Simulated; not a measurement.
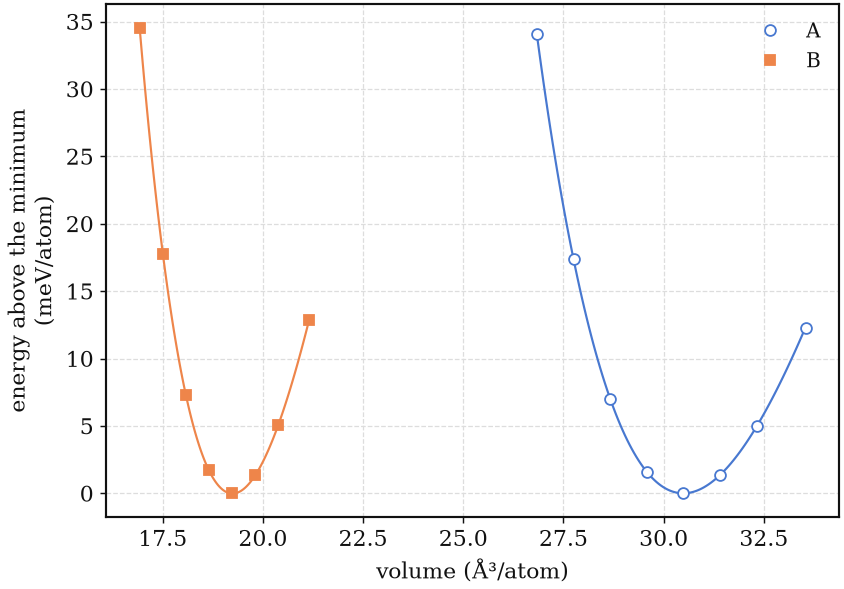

The figure compares two calculations of the energy above the minimum against volume, each curve from its own zero. The first is for HgBr, space group I4/mmm (No. 139).

The cell holds 4 atoms.

How it was computed, with an electronic-structure code: third-order Birch-Murnaghan fit to density functional energies at scaled volumes of the given relaxed cell, shape and atoms relaxed at each volume (as far as symmetry leaves them free); energies count from the fitted minimum; plane waves with PAW datasets, Γ-centred k mesh. Level: PBE with D3(BJ), no spin polarisation.

wave cutoff 420 eV; k mesh 8×8×8; occupations Gaussian; smearing width 0.02 eV.

In the second, Br is replaced by F on all its sites, which gives HgF in the same structure. The second calculation uses k mesh 10×10×10.

Q: Which of A and B is the second calculation, and what did the change do?

A: B. The equilibrium volume falls from 30.49 to 19.24 Å³/atom (−37 %) and the bulk modulus rises from 17.2 to 28.1 GPa (+63 %).

V0 and the bulk modulus come from third-order Birch–Murnaghan fits.

Wall-clock times with 4 atoms in the input, where recorded: PBE+D3(BJ) fixed-volume relaxation (14 runs), 42 s to 1.8 min each; PBE+D3(BJ) cell relaxation (2 runs), 63 to 93 s each. They ran on one thread of Arm Neoverse V1 or Arm Neoverse V2. Each time covers all that its run computed. The hosts were shared, so the times are rough. The program was a development build.
